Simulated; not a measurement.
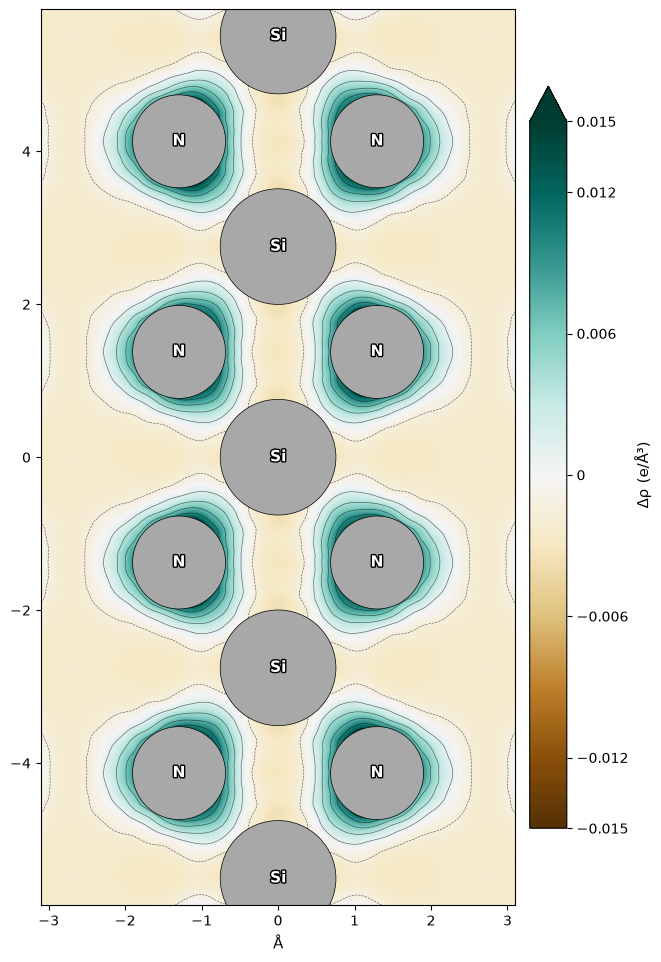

Si3N4. Difference of the valence pseudo-densities of two functionals at the same geometry, on the (110) plane of the calculation cell: one of PBE and PBEsol less the other.

Space group Fd-3m; a cell that goes back to a database of computed crystals (as listed there, or changed since), not necessarily the ambient phase.

Both computed with an electronic-structure code (plane waves, PAW), on the same k-point mesh. Grey discs cover the atomic cores.

```xyz
14
Lattice="0.0000 3.8946 3.8946 3.8946 0.0000 3.8946 3.8946 3.8946 0.0000" Properties=species:S:1:pos:R:3 pbc="T T T"
Si    2.9210    2.9210    0.9737
Si    2.9210    0.9737    2.9210
Si    0.9737    2.9210    2.9210
Si    0.9737    0.9737    0.9737
Si    5.8419    5.8419    5.8419
Si    3.8946    3.8946    3.8946
N     2.8629    2.8629    2.8629
N     6.8737    4.8102    4.8102
N     4.8102    4.8102    6.8737
N     4.8102    6.8737    4.8102
N     4.9263    4.9263    2.8629
N     4.9263    2.8629    4.9263
N     6.8737    6.8737    6.8737
N     2.8629    4.9263    4.9263
```

> Which was subtracted from which, and what does the map show?

It is PBE less PBEsol. Against PBEsol, PBE gives more density around N (+0.004 e/Å³ on average at 0.8 Å from the nucleus) and less density in the space between the atoms (−0.002 e/Å³ on average).

Wall-clock times with 14 atoms in the input: PBE cell relaxation, 16 s; PBEsol single point, 18 s. They ran on 4 threads of Intel Xeon at 2.5 GHz (Skylake/Cascade Lake). The times give a sense of scale, and aren't a controlled comparison. The hosts were shared with other jobs. The program was a development build.
